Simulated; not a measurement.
# Calculations on TiPd

Part 1: Relaxation

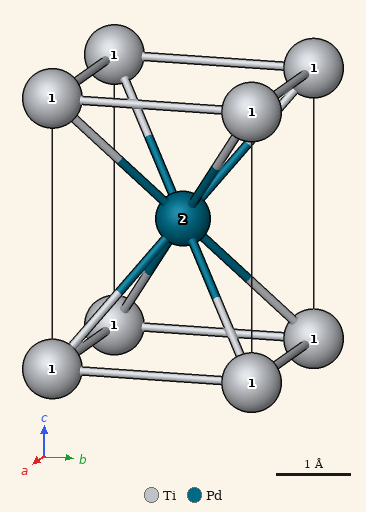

Starting structure of crystalline TiPd (set up in P4/mmm). Style: ball-and-stick. Shown: the cell of the calculation, slightly off an axis.

Case: biaxial strain in the a-b plane of +2.0 %; c and atoms relaxed.

These are results of DFT PBEsol, scalar-relativistic, plane waves, PAW, not measurements.

The input:
```yaml
crystal:
  lattice:
    - [2.8482456831, 0.0, 0.0]
    - [0.0, 2.8482456831, 0.0]
    - [0.0, 0.0, 3.787685587]
  atoms:
    - { symbol: Ti, position: [0.0, 0.0, 0.0] }
    - { symbol: Pd, position: [0.5, 0.5, 0.5] }
basis:
  ecutwfc: 420
kpoints:
  mp_grid: { grid: [16, 16, 12] }
hamiltonian:
  xc: pbesol
scf:
  occupations: { method: gaussian, width: 0.1 }
output:
  forces: true
  stress: true
  eigenvalues: true
relax:
  adjacent_minimum: "off"
  f_tol: 0.008
  max_steps: 40
  cell: { stress_tol: 0.05, fix: [a, b, gamma] }
```

What does the optimiser find from here?

The atoms keep their places relative to the cell (all moves are under 0.005 Å). The volume changes by −0.9 %, with a = b unchanged at 2.848 Å, c 3.788 → 3.753 Å (−0.9 %). Among the contacts that change: Ti1–Pd2 2.765 → 2.753 Å. The space group stays P4/mmm (No. 123). The energy falls by 1.0 meV per atom in 2 accepted moves (3 points after the start). All forces vanish by symmetry, so only the cell relaxes. The pressure goes from −4.11 to −2.51 GPa. The SCF was repeated once at an unchanged geometry on a basis and grid sized afresh for the cell, which shifted the energy by less than 0.05 meV per atom at most.

The end point in the same view:

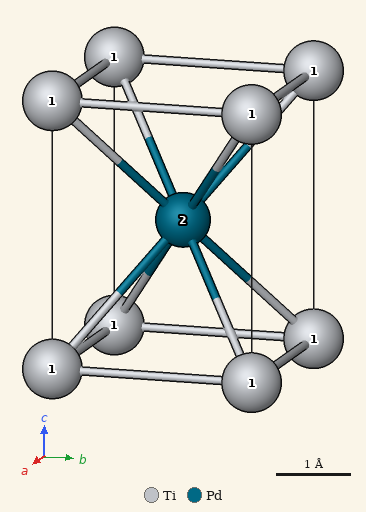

Part 2: Relaxation

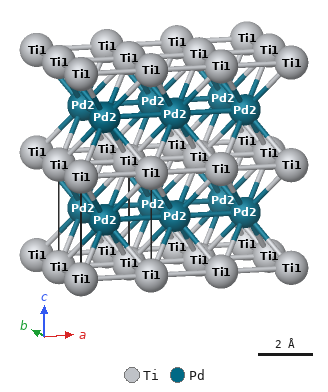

Starting structure of a crystal of TiPd (set up in P4/mmm). A ball-and-stick model of the cell of the calculation, repeated 3 × 2 × 2 with one cell outlined, seen slightly off an axis.

Case: biaxial strain in the a-b plane of -2.0 %; c and atoms relaxed.

All numbers below come from an electronic-structure code, DFT PBEsol, scalar-relativistic, plane waves, PAW.

Input
```yaml
crystal:
  lattice:
    - [2.736549774, 0.0, 0.0]
    - [0.0, 2.736549774, 0.0]
    - [0.0, 0.0, 3.8796941438]
  atoms:
    - { symbol: Ti, position: [0.0, 0.0, 0.0] }
    - { symbol: Pd, position: [0.5, 0.5, 0.5] }
basis:
  ecutwfc: 420
kpoints:
  mp_grid: { grid: [16, 16, 12] }
hamiltonian:
  xc: pbesol
scf:
  occupations: { method: gaussian, width: 0.1 }
output:
  forces: true
  stress: true
  eigenvalues: true
relax:
  adjacent_minimum: "off"
  f_tol: 0.008
  max_steps: 40
  cell: { stress_tol: 0.05, fix: [a, b, gamma] }
```

> Predict the outcome.

No atom moves by more than 0.005 Å relative to the cell. The drawn cell changes as follows: a = b unchanged at 2.737 Å, c 3.880 → 3.913 Å (+0.9 %); the volume changes by +0.9 %. Some distances before and after: Ti1–Pd2 2.740 → 2.752 Å. The space group stays P4/mmm (No. 123). After 2 accepted moves (3 points after the start) the energy has fallen by 1.9 meV per cell of the calculation. All forces vanish by symmetry, so only the cell relaxes. Pressure: 5.10 GPa at the start and 3.40 GPa at the end. The SCF was repeated once at an unchanged geometry on a basis and grid sized afresh for the cell, which shifted the energy by 0.1 meV per cell of the calculation at most.

The end point in the same view:

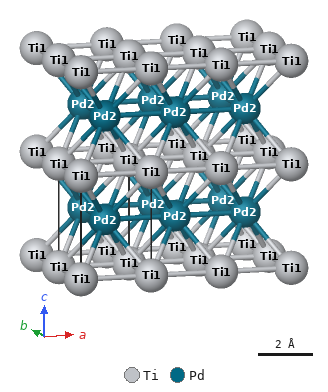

Part 3: A change

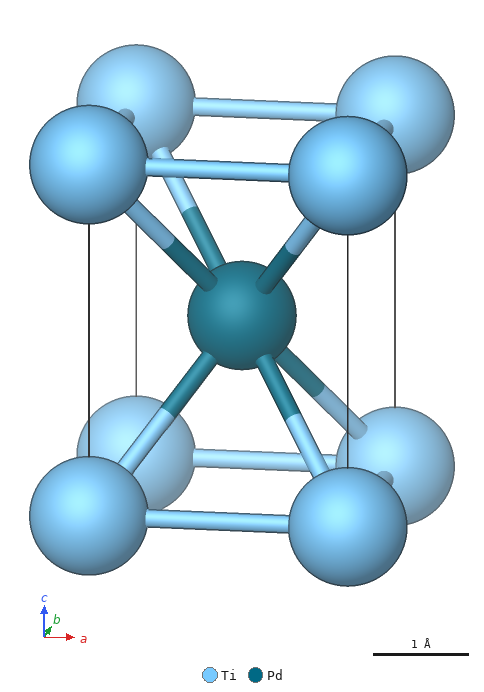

Reference structure: a crystal of TiPd (set up in P4/mmm). Style: ball-and-stick. Shown: the cell of the calculation, slightly off an axis.

Theory: DFT PBEsol, scalar-relativistic, plane waves, PAW. (plane-wave cutoff 420 eV; k-point mesh 16 × 16 × 12; occupations gaussian; smearing width 0.1 eV; no spin polarisation)

Now this is done to it. Biaxial strain in the a–b plane, −4.0 %, is applied. The c axis and the atoms are relaxed.

> What is the effect?

It costs 38.8 meV per atom. The pressure goes from 0.0 to 7.6 GPa. The principal stresses (compression positive) are 0.0 GPa along c and 11.4 GPa across it. Cell: a = b 2.792 → 2.681 Å (−4.0 %), c 3.834 → 3.992 Å (+4.1 %). Volume −4.0 %. No atom moves by more than 0.005 Å relative to the cell. Near-neighbour distances before and after: Ti–Ti 2.792 → 2.681 Å, Pd–Pd 2.792 → 2.681 Å. The space group stays P4/mmm (No. 123).

Drawn alike, the variant:

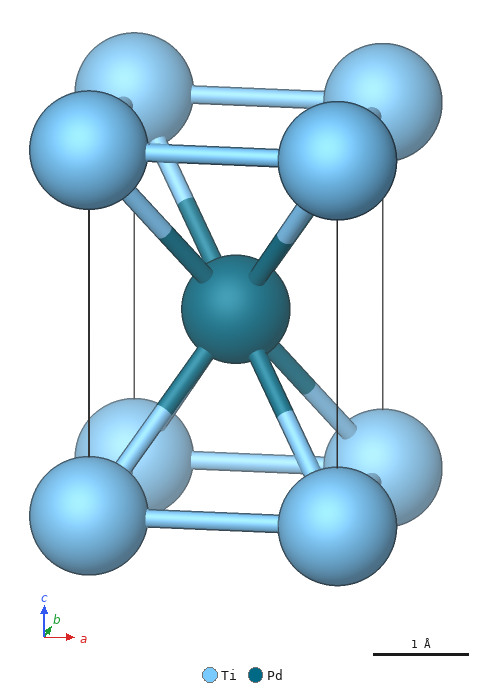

Part 4: Series

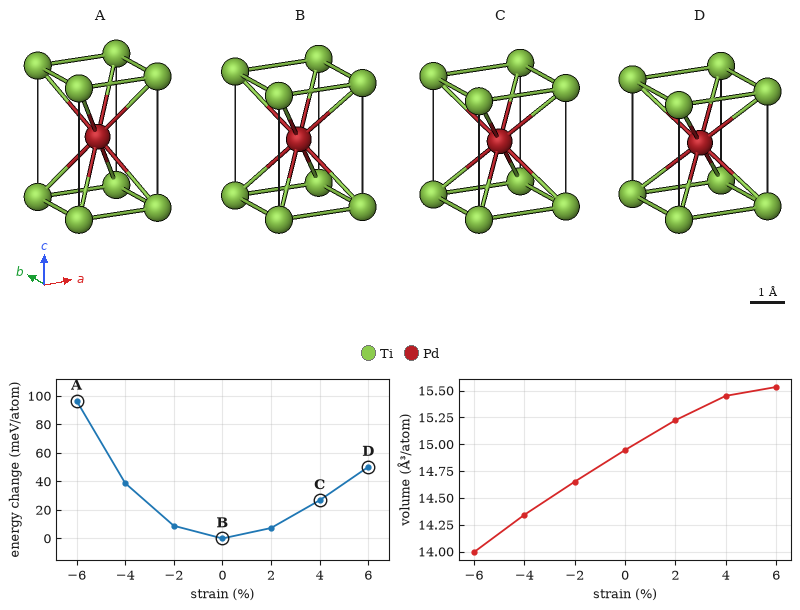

Members of a series of calculations on a crystal of TiPd (set up in P4/mmm), marked on the first curve. Style: ball-and-stick. Shown: the cell of the calculation, from a free direction.

The calculation used an electronic-structure code, DFT PBEsol, scalar-relativistic, plane waves, PAW. Settings: plane-wave cutoff 420 eV; k-point mesh 16 × 16 × 12; occupations gaussian; smearing width 0.1 eV; no spin polarisation.

### Which kind of strain is it, and how does the structure respond?

Biaxial strain in the a–b plane, c and atoms relaxed. A (strain −6.0 %): energy change 96.6 meV/atom, volume 13.99 Å³ per atom. B (strain 0.0 %): energy change 0.0 meV/atom, volume 14.95 Å³ per atom. C (strain 4.0 %): energy change 26.8 meV/atom, volume 15.45 Å³ per atom. D (strain 6.0 %): energy change 50.2 meV/atom, volume 15.53 Å³ per atom. The rest compares A with D. Cell: a = b 2.625 → 2.960 Å (+12.8 %), c 4.062 → 3.546 Å (−12.7 %). Volume +11.0 %. Among the bonded contacts that change: Ti–Ti 2.625 → 2.960 Å, Pd–Pd 2.625 → 2.960 Å, Pd–Ti 2.752 → 2.743 Å.

Wall time of the runs with 2 atoms in the input, where recorded: PBEsol single point, 7.7 s; PBEsol cell relaxation (6 runs), 19 to 26 s each. They ran on one thread (processor not recorded). This isn't a like-for-like benchmark. The program was a development build.
